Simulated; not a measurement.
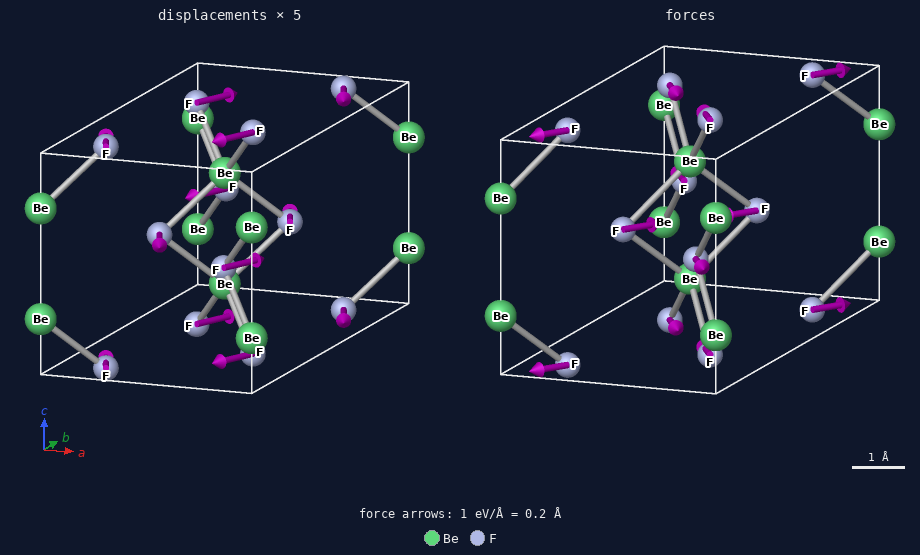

Left: a symmetric starting cell of BeF2 (made from another compound by putting F in place of I), with purple arrows for the displacements applied to it (without the part that the change of the cell carries along). Right: the displaced structure with the computed forces. Besides, the cell is strained by +6.0 % along c, +4.0 % along b, +2.0 % along a (volume +12.4 %). A ball-and-stick model of the conventional cell (2 times the calculation's cell), seen slightly off an axis. Lengths and directions refer to the drawn axes.

These are results of DFT PBE, scalar-relativistic, plane waves, PAW, not measurements. Set-up: plane-wave cutoff 420 eV; k-point mesh 8 × 8 × 8; occupations gaussian; smearing width 0.02 eV; no spin polarisation.

How do the forces relate to the distortion?

Answer. The F atoms are displaced by 0.23 Å relative to the cell. No relaxation follows. The starting cell wasn't computed here and needn't be at equilibrium, so pressure and forces aren't due to the change alone. Some distances before and after: Be–F 1.781 → 1.941 Å. The space group stays Ibam (No. 72). The pressure is −20.5 GPa (not all of it need come from the change, since the unchanged cell can be under pressure at this level too). The principal stresses (compression positive) are −12.8 GPa along c, −15.1 GPa along a, −33.5 GPa along b. The largest forces, 4.7 eV/Å, act on 4 F atoms of the calculation's cell. The forces point partly back along the displacements (cosine −0.60).

Run time: the PBE single point behind this (6 atoms in its input) took 26 s on one thread (processor not recorded). Launch command: `dft run input.yaml --threads 1 --pin off --max-ram 1331MiB --backend cpu --events-out ev --progress --plain --runs-dir out`. The program was a development build.
